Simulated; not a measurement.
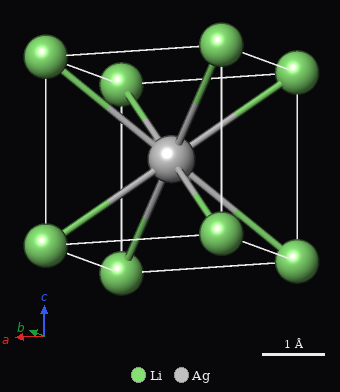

Crystalline LiAg (a generated structure, set up in Pm-3m), before the relaxation. Style: ball-and-stick. Shown: the cell of the calculation, from a free direction.

Case: Be → Li, Pd → Ag on all its sites, cell and atoms relaxed.

Method: DFT r2SCAN, scalar-relativistic, plane waves, PAW.

Input
```yaml
crystal:
  lattice:
    - [3.1081922156, 0.0, 0.0]
    - [0.0, 3.1081922156, 0.0]
    - [0.0, 0.0, 3.1081922156]
  atoms:
    - { symbol: Li, position: [0.0, 0.0, 0.0] }
    - { symbol: Ag, position: [0.5, 0.5, 0.5] }
basis:
  ecutwfc: 500
kpoints:
  mp_grid: { grid: [14, 14, 14] }
hamiltonian:
  xc: r2scan
scf:
  occupations: { method: gaussian, width: 0.1 }
output:
  forces: true
  stress: true
  eigenvalues: true
relax:
  adjacent_minimum: "off"
  f_tol: 0.01
  max_steps: 60
  cell: { stress_tol: 0.1 }
```

Run as
```bash
dft run input.yaml --threads 1 --pin off --max-ram 2560MiB --backend cpu --events-out ev --progress --plain --runs-dir out
```

### Predict the outcome.

The atoms keep their places relative to the cell (all moves are under 0.005 Å). Cell: a = b = c 3.108 → 3.145 Å (+1.2 %). Volume +3.6 %. Among the contacts that change: Li1–Ag2 2.692 → 2.724 Å. The space group stays Pm-3m (No. 221). After 1 accepted move (2 points after the start) the energy has fallen by 5.5 meV per cell of the calculation. All forces vanish by symmetry, so only the cell relaxes. The pressure goes from 1.71 to −0.04 GPa. The SCF was repeated once at an unchanged geometry on a basis and grid sized afresh for the cell, which shifted the energy by 0.4 meV per cell of the calculation at most. Cost: 23 s on 1 thread of Arm Neoverse V1 (shared host), peak memory 0.42 GiB.

The end point in the same view:

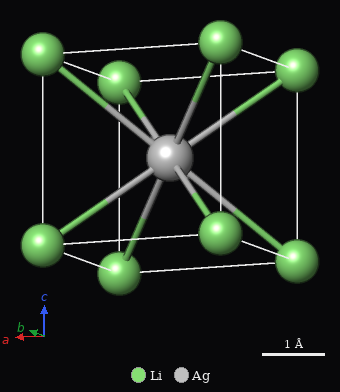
